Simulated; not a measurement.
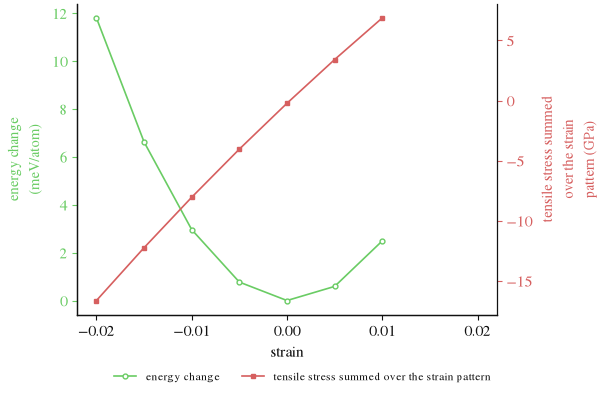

Plotted: energy change and tensile stress summed over the strain pattern against strain for AlNi, space group P4/mmm (No. 123).

Structure:
```xyz
2
Lattice="2.0213 -2.0213 0.0000 2.0213 2.0213 0.0000 0.0000 0.0000 2.8694" Properties=species:S:1:pos:R:3 pbc="T T T"
Al    0.0000    0.0000    0.0000
Ni    2.0213    0.0000    1.4347
```

Computed with an electronic-structure code: homogeneous strain of a crystal along one Voigt pattern with engineering shear, fractional coordinates fixed, by plane-wave density functional theory with PAW datasets, free energies less that of the undisturbed cell; scalar-relativistic. Level: PBEsol, no spin polarisation.

- wave cutoff: 420 eV
- k mesh: 20×20×20
- occupations: Gaussian
- smearing width: 0.15 eV
- k shift: (0, 0, 0) (mesh steps)
- start: relaxed
- strain pattern: (1, 1, 0, 0, 0, 0) (xx yy zz yz xz xy with engineering shear)

The points at strain 0.0150, 0.0175 and 0.0200 are left out of the plot. What values does the calculation give there?

```
strain  energy change (meV/atom)  tensile stress summed over the strain pattern (GPa)
0.0150                      5.65                                                 10.2
0.0175                      7.69                                                 11.7
0.0200                     10.02                                                 13.3
```

Note: no spin polarisation, a magnetic state may lie lower.

Timing: 10 of the runs behind this (PBEsol single point; inputs of 2 atoms) needed 9.7 to 13 s of wall time each (median 10 s), on one thread of Intel Xeon 6975P-C (Granite Rapids). Launch command: `dft run input.yaml --threads 1 --pin off --max-ram 2560MiB --backend cpu --events-out ev --progress --plain --runs-dir out`. The hosts were shared with other jobs. The program was a development build.
